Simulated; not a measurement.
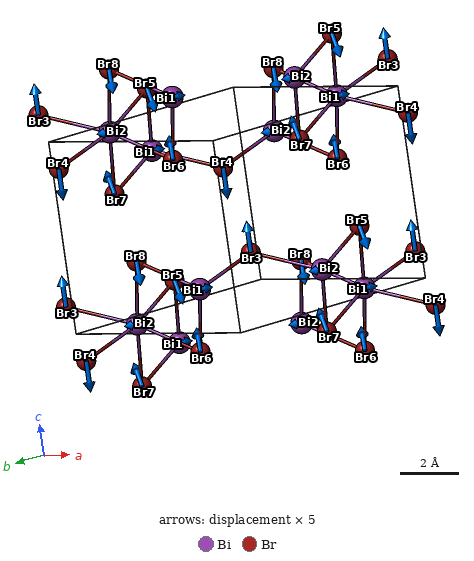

A relaxation of crystalline BiBr3 (built on the database_12 type) (coarse preliminary run). The starting structure is drawn; blue arrows show the displacements (the part carried along by the change of the cell is left out), magnified 5 times.

Style: ball-and-stick. Shown: the cell of the calculation, from a free direction.

Case: structure reported for this formula (C2/m, No. 12).

All numbers below come from DFT PBE, scalar-relativistic, plane waves, PAW.

Input file:
```yaml
crystal:
  lattice:
    - [3.6245, -6.264, 0.0]
    - [3.6245, 6.264, 0.0]
    - [-2.41871, 0.0, 6.4077]
  atoms:
    - { symbol: Bi, position: [0.825, 0.175, 0.0] }
    - { symbol: Bi, position: [0.175, 0.825, 0.0] }
    - { symbol: Br, position: [0.224, 0.224, 0.202] }
    - { symbol: Br, position: [0.776, 0.776, 0.798] }
    - { symbol: Br, position: [0.6, 0.962, 0.264] }
    - { symbol: Br, position: [0.038, 0.4, 0.736] }
    - { symbol: Br, position: [0.4, 0.038, 0.736] }
    - { symbol: Br, position: [0.962, 0.6, 0.264] }
basis:
  ecutwfc: 420
kpoints:
  mp_grid: { grid: [4, 4, 4] }
hamiltonian:
  xc: pbe
scf:
  occupations: { method: gaussian, width: 0.1 }
  lower_state_search: "off"
output:
  forces: true
  stress: true
  eigenvalues: true
relax:
  adjacent_minimum: "off"
  f_tol: 0.04
  max_steps: 70
  cell: { stress_tol: 0.4 }
```

Launched with:
```bash
dft run input.yaml --threads 1 --pin off --max-ram 2560MiB --backend cpu --events-out ev --progress --plain --runs-dir out
```

Q: Which element moves most?

A: Bromine: up to 0.23 Å, against 0.10 Å for bismuth.

Q: What happened in the run?

A: The energy falls by 77.0 meV per atom in 3 accepted moves (4 points after the start). The largest force component goes from 1.1 to 0.028 eV/Å. Pressure: 4.36 GPa at the start and −0.04 GPa at the end. At 1 point the geometry stayed and the basis and grid were re-selected for the new cell (energy shift of 0.6 meV per atom at most each time). The largest moves relative to the cell, 0.23 Å, are those of Br3 and Br4. Br4 goes along −c. Largest moves by element: Br 0.23 Å, Bi 0.10 Å. The drawn cell changes as follows: a = b 7.237 → 7.406 Å (+2.3 %), c 6.849 → 7.530 Å (+9.9 %), α 100.2° → 99.7°, β 100.2° → 99.7°, γ 119.9° → 119.5°; the volume changes by +16.4 %. Some distances before and after: Bi1–Br3 2.788 → 2.908 Å, Bi1–Br5 2.797 → 2.907 Å, Bi1–Br7 2.841 → 2.910 Å. Bond angles that change, for instance: Bi1–Br4–Bi2 103.7° → 94.9°, Br3–Bi1–Br4 76.3° → 85.1°, Br3–Bi1–Br7 167.5° → 173.3°. The space group stays C2/m (No. 12).

The PBE cell relaxation behind this (8 atoms in its input) took 2.2 min on one thread of Intel Xeon Platinum 8259CL (Skylake/Cascade Lake), with a peak memory of 0.71 GiB. The host was shared, and the program was a development build.
